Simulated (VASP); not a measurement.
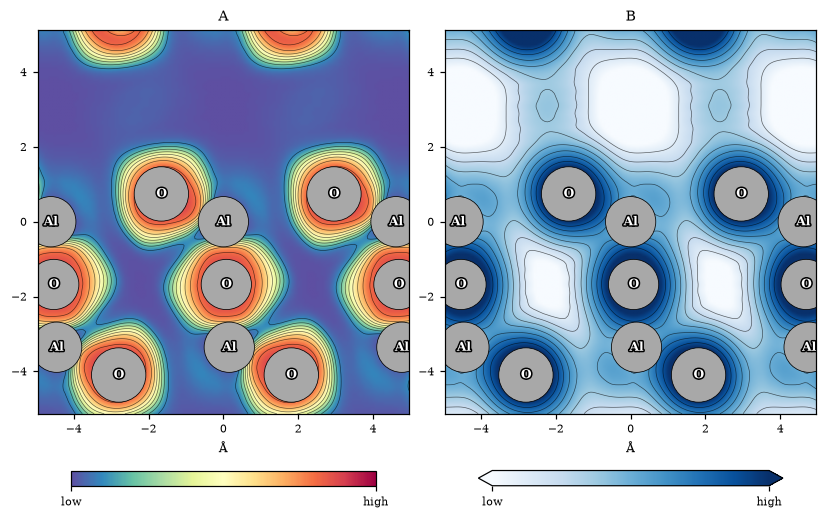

Al₂O₃: 2 fields on the (001) plane of the conventional cell, with unlabelled colour scales. Grey discs cover the atomic cores.

Space group Pnnm; a cell that goes back to a database of computed crystals (as listed there, or changed since), not necessarily the ambient phase; computed pressure about −6 GPa in this cell.

These are results of Kohn-Sham DFT of a periodic cell, LDA, VASP PAW LDA potentials, recommended in VASP 6.6.1, not measurements.

The panels show electron localisation function and valence pseudo-density in some order. Assign them.

Answer. Panel A: electron localisation function. Panel B: valence pseudo-density. From the grid: Al–O (1.68 Å): ρ at the midpoint is about 0.92 e/Å³; the ELF peaks at about 0.85 in the valence shell of O, 0.7 Å from its nucleus, and is about 0.80 at the midpoint. Al–O (1.82 Å): the density is about 0.69 e/Å³ at the midpoint; the ELF peaks at about 0.85 in the valence shell of O, 0.7 Å from its nucleus, and is about 0.80 at the midpoint.

Run time: the VASP run behind this (10 atoms in its input) took 2.8 min of wall time on one MPI rank of AMD EPYC 7571. Command: `mpirun -np 1 vasp_std > vasp.out`. The host was shared, so the time is rough.
